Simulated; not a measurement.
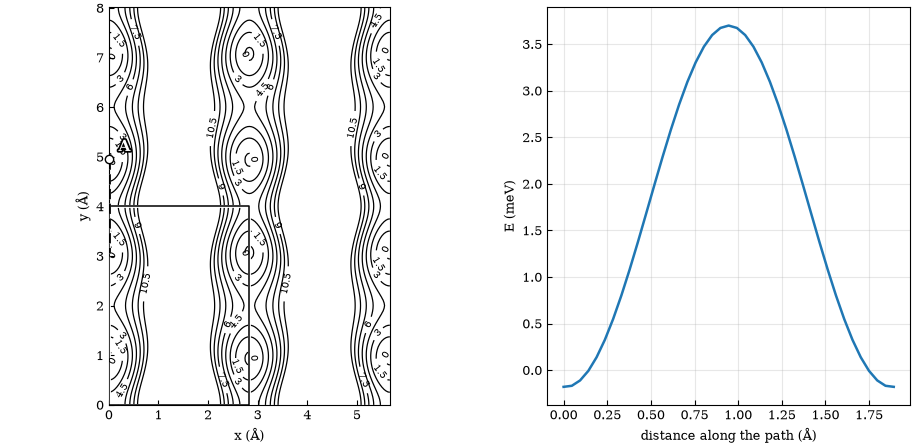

CO on a W(110) slab cut from the Fm-3m phase, its upper half relaxed before the scan (16 atoms of substrate and one adsorbate in a 2 × 2 cell). CO (O end down) is moved over the surface cell at a fixed height above a rigid substrate; the origin of the map has the adsorbate above W13; the height is held at 3.10 Å. Places are given modulo a cell vector. The map is drawn in real space over the plane of the surface. The grid has 6 × 10 points; 24 points were computed and 36 follow by symmetry. Places are given in fractions of the 1 × 1 surface cell. Energies are in meV, from the lowest grid point. At a fixed height the lowest place need not be the adsorption site. The runs have no spin polarisation; a magnetic state may lie lower. The calculation used DFT PBE+D3(BJ), scalar-relativistic, plane waves, PAW. Settings: cutoff 420 eV, k-mesh 5×4×1, gaussian smearing 0.1 eV, no spin polarisation.

The picture shows contour lines labelled in meV (none above 10.5), a line along the lowest path, the outline of one cell of the 2 × 2 shown, the energy along the path at the right, the start A. Between grid points the surface is interpolated.

Describe the path and its barrier.

Answer. The easiest path leads from the well at about (0.00, 0.24) of the cell vectors to a well of about the same depth at about (0.00, 0.76) of the cell vectors. Its highest point lies about 3.9 meV above the bottom of the first well on the interpolated surface, at the top site over a surface W atom, (0/6, 0/10) of the cell vectors. This is the barrier on the constrained surface; relaxing the other coordinates would change it.

PAW datasets: the set soft_1.

The run behind this (18 atoms in its input) needed 13 min of wall time on 4 threads of Intel Xeon 6975P-C (Granite Rapids). Launch command: `dft run input.yaml --threads 4 --pin off --max-ram 12288MiB --backend cpu --events-out ev --progress --plain --runs-dir out`. The host was shared, and the program was a development build.
